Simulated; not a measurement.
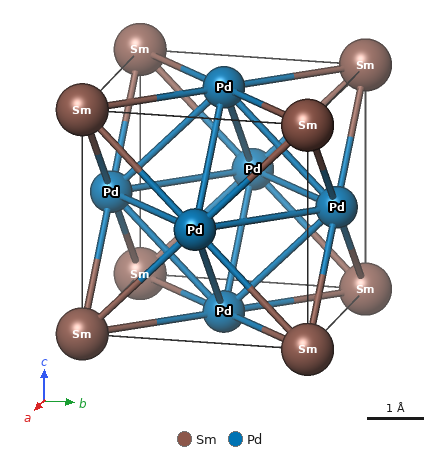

Figure: ball-and-stick view slightly off an axis. The conventional unit cell is drawn as a box.

Lattice: a = 4.17 Å, b = 4.17 Å, c = 4.17 Å, α = 90.00°, β = 90.00°, γ = 90.00°.

Question: What is the chemical formula?

Answer: SmPd3. The cell holds 1 Sm, 3 Pd, counting shared atoms by their share.

Question: Give the space group.

Answer: Pm-3m (No. 221), with Sm on 1a and Pd on 3c.

Question: Which textbook structure type do you recognise?

Answer: Cu₃Au (L1₂) type.

Question: Does the bonding give isolated units, chains, sheets or a framework?

Answer: The bonds build a three-dimensional framework.

Note that this is a structure as deposited in the Crystallography Open Database, scaled to 104.6 % of the listed volume, and that it hasn't been relaxed. It was the input of a calculation with the program.

The run behind this (4 atoms in its input) took 1.8 min on one thread (processor not recorded). The program was a development build.
